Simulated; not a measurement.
```
C B
1.0
     4.92996    0.00000    0.00000
    -2.46498    4.26947    0.00000
     0.00000    0.00000   29.10765
C B
32 1
Direct
  0.00000 0.00000 0.29202
  0.00000 0.50000 0.29202
  0.50000 0.00000 0.29202
  0.50000 0.50000 0.29202
  0.33333 0.16667 0.29202
  0.33333 0.66667 0.29202
  0.83333 0.16667 0.29202
  0.83333 0.66667 0.29202
  0.00000 0.00000 0.40777
  0.00000 0.50000 0.40777
  0.50000 0.00000 0.40777
  0.50000 0.50000 0.40777
  0.16667 0.33333 0.40777
  0.16667 0.83333 0.40777
  0.66667 0.33333 0.40777
  0.66667 0.83333 0.40777
  0.00000 0.00000 0.52287
  0.00000 0.50000 0.52284
  0.50000 0.00000 0.52287
  0.50000 0.50000 0.52287
  0.33333 0.16667 0.52288
  0.33332 0.66666 0.52290
  0.83334 0.16668 0.52290
  0.83334 0.66666 0.52290
  0.99871 0.99935 0.63811
  0.00000 0.50000 0.63837
  0.50065 0.99935 0.63811
  0.50065 0.50129 0.63811
  0.16604 0.33396 0.63818
  0.16604 0.83208 0.63818
  0.66792 0.33396 0.63818
  0.66667 0.83333 0.63827
  0.33333 0.16667 0.69957
```

Computed without spin polarisation.

These are results of DFT PBE+D3(BJ), scalar-relativistic, plane waves, PAW, not measurements.

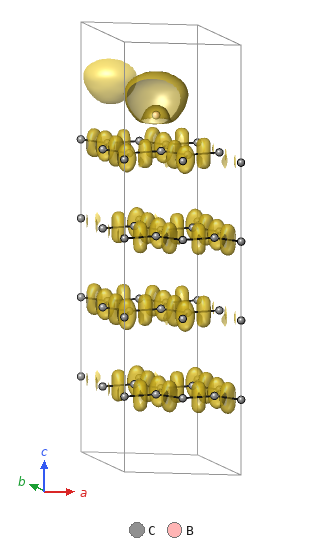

BC$_{32}$ (slab). Isosurface of the electron localisation function at 0.8 (yellow), seen slightly off an axis. Only the valence region is drawn (cores and ρ < 0.01 e/Å³ removed). Sticks mark near contacts.

### Identify the bonds, lone pairs and shells in this picture.

The ELF exceeds this value in 48 regions between bonded C–C atoms and one lobe on B, pointing away from the bonds (lone pairs), counted in one cell of 33 atoms. Counts are for one cell; the picture repeats the cell along the surface.

Values along the shortest contacts:
C–C (1.42 Å): the ELF peaks at about 0.95 between the atoms. B–C (2.29 Å): the ELF peaks at about 0.65 in the valence shell of B, 0.7 Å from its nucleus, and drops to about 0.35 between the two atoms.

### Does the calculation give a band gap?

It has no gap at the Fermi level in this calculation.

Time and hardware: the PBE+D3(BJ) relaxation behind this (33 atoms in its input) took 38 s on 4 threads of AMD EPYC 9R45 (Zen 5), with a peak memory of 1.6 GiB. The command was `dft run input.yaml --threads 4 --pin off --max-ram 10240MiB --backend cpu --events-out ev --progress --plain --runs-dir out`. The host was shared with other jobs. The program was a development build.
